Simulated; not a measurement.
The calculation's input:

```
crystal:
  lattice:
    - [2.9, 0.0, 0.0]
    - [-1.45, 2.511473671, 0.0]
    - [0.0, 0.0, 4.88]
  atoms:
    - { symbol: Au, position: [0.6666666667, 0.3333333333, 0.25] }
    - { symbol: Au, position: [0.3333333333, 0.6666666667, 0.75] }
hamiltonian:
  xc: pbesol
  pseudopotentials: { kind: paw }
kpoints:
  mp_grid: { grid: [11, 11, 6] }
scf:
  occupations: { method: fermi_dirac, width: 0.05 }
output:
  forces: true
  stress: true
  eigenvalues: true
  write_density: true
  write_potential: true
  elf: true
  volumetric_format: npy
relax:
  f_tol: 0.01
  max_steps: 40
  cell: { stress_tol: 0.05, p_target: 10.0 }
```

Launched as:

```sh
dft run input.yaml --threads 2 --pin off --max-ram 5632MiB --backend cpu --events-out ev --progress --plain --runs-dir out
```

Below, planes, directions and counts refer to the conventional cell (a = 2.82 Å, b = 2.82 Å, c = 4.69 Å, α = 90.00°, β = 90.00°, γ = 120.00°).

The fields are those of the run's last geometry, not of the input's.

Space group P6₃/mmc; computed pressure about 10 GPa in this cell.

Theory: Kohn-Sham DFT of a periodic cell, PBEsol, built-in PAW.

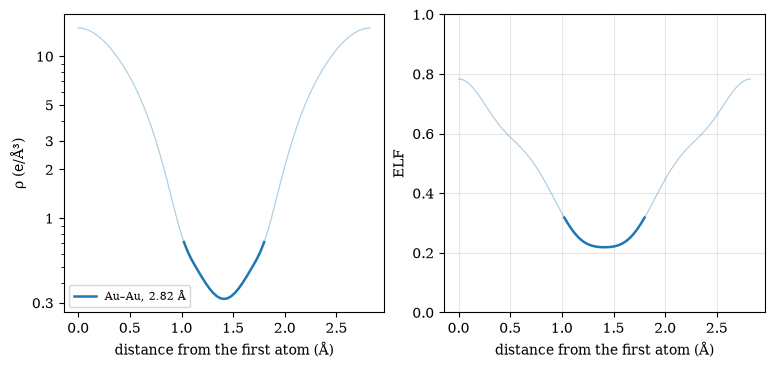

Au. Valence charge density (pseudo) and ELF along straight lines between neighbouring atoms. Thin, pale parts lie inside the atomic spheres.

The density is the valence pseudo-density of a PAW calculation; it isn't the true density close to the nuclei.

> What can be read from the curves?

Au–Au (2.82 Å): the density is about 0.32 e/Å³ at the midpoint; the ELF is about 0.20 at the midpoint; no shared electron pair shows on this line.

The PBEsol cell relaxation behind this (2 atoms in its input) took 7.2 s (wall time) on 2 threads of AMD EPYC 7R43 (Zen 3), with a peak memory of 0.41 GiB. The host was shared, and the program was a development build.
